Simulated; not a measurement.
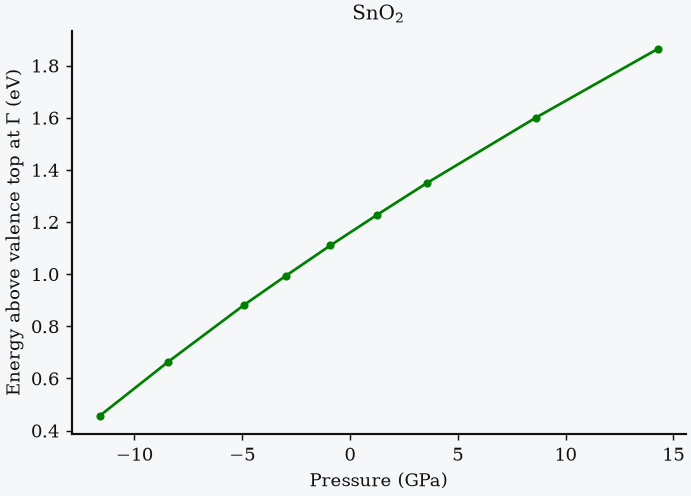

Lowest conduction level at Γ, counted from the valence-band top at Γ.

System: rutile-type SnO₂, space group P4_2/mnm, 6 atoms in the cell. The cell is scaled at fixed shape and fractional positions. At 11.92 Å³/atom, a = 4.737 Å, c = 3.186 Å (tetragonal axes). LDA, all-electron LAPW, no spin polarisation, no spin-orbit coupling, 4×4×6 k mesh.

How does this level move from −11.6 GPa to 14.3 GPa?

Answer. Γ rises by 1.40 eV.

What is the pressure coefficient?

Answer. A straight line through the points has a slope of +54 at Γ (meV per GPa). The points bend away from straight lines by up to 0.05 eV, so these are means over the range.

The values:
```csv
pressure,Γ (eV),volume (Å³/atom)
−11.6 GPa,0.46,12.63
−8.5 GPa,0.66,12.40
−4.9 GPa,0.88,12.16
−3.0 GPa,0.99,12.04
−0.9 GPa,1.11,11.92
1.3 GPa,1.23,11.80
3.6 GPa,1.35,11.68
8.6 GPa,1.60,11.44
14.3 GPa,1.86,11.20
```

LDA, GGA and most meta-GGA functionals understate gaps.

Run times: 9 timed runs behind this (inputs of 6 atoms) needed 17 s to 1.8 min of wall time each (median 42 s), on 2 threads of Arm Neoverse V1 or Intel Xeon 6975P-C (Granite Rapids). The hosts were shared, so the times are rough. The program was a development build.
